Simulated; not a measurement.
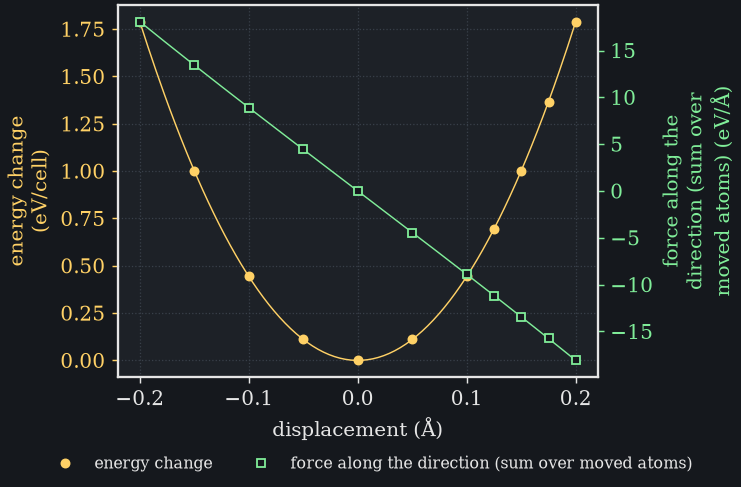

Plotted: energy change and force along the direction (sum over moved atoms) against displacement for WSe₂, space group P-3m1 (No. 164).

Starting cell:
```xyz
12
Lattice="3.3207 0.0000 0.0000 -1.6603 2.8758 0.0000 0.0000 0.0000 38.7701" Properties=species:S:1:pos:R:3 pbc="T T T"
W     1.6603    0.9586   34.9593
W     1.6603    0.9586   11.4230
W     0.0000    1.9172   27.3471
W     0.0000    1.9172    3.8108
Se    0.0000    1.9172   36.6376
Se    0.0000    1.9172   13.1011
Se    1.6603    0.9586   29.0254
Se    1.6603    0.9586    5.4891
Se    0.0000    1.9172   33.2810
Se    0.0000    1.9172    9.7447
Se    1.6603    0.9586   25.6690
Se    1.6603    0.9586    2.1325
```

Calculation: all atoms of one element of a crystal moved along a line, all else fixed, by plane-wave density functional theory with PAW datasets, free energies less that of the undisturbed cell; scalar-relativistic. Level: PBE, no spin polarisation.

wave cutoff 420 eV; k mesh 12×12×1; occupations Gaussian; smearing width 0.05 eV; k shift (0, 0, 0) (mesh steps); start relaxed; moved element Se; direction (−0.6516, −0.3762, −0.6587) (Cartesian unit vector).

The points at displacement −0.15, −0.05, 0.1 and 0.2 follow from computed ones by symmetry.

**Is the starting structure at a minimum along this coordinate?**

Yes: the energy rises on both sides of the starting structure, which is therefore a minimum along this path.

**Read off the course of the force along the direction (sum over moved atoms).**

It falls from 18.1 eV/Å at displacement −0.200 Å to −18.1 eV/Å at 0.200 Å, and changes sign near 0.000 Å.

The computed values:

| displacement (Å) | energy change (eV/cell) | force along the direction (sum over moved atoms) (eV/Å) |
| --- | --- | --- |
| −0.200 | 1.79 | 18.1 |
| −0.150 | 1.00 | 13.4 |
| −0.100 | 0.44 | 8.9 |
| −0.050 | 0.11 | 4.4 |
| 0.000 | 0.00 | 0.0 |
| 0.050 | 0.11 | −4.4 |
| 0.100 | 0.44 | −8.9 |
| 0.125 | 0.69 | −11.2 |
| 0.150 | 1.00 | −13.4 |
| 0.175 | 1.37 | −15.8 |
| 0.200 | 1.79 | −18.1 |

Cost: 7 of the runs behind this (PBE single point; inputs of 12 atoms) needed 38 s to 1.9 min of wall time each (median 71 s), on 4 threads of Intel Xeon at 2.5 GHz (Skylake/Cascade Lake). Launch command: `dft run input.yaml --threads 4 --pin off --max-ram 9216MiB --backend cpu --events-out ev --progress --plain --runs-dir out`. The hosts were shared, and the program was a development build.
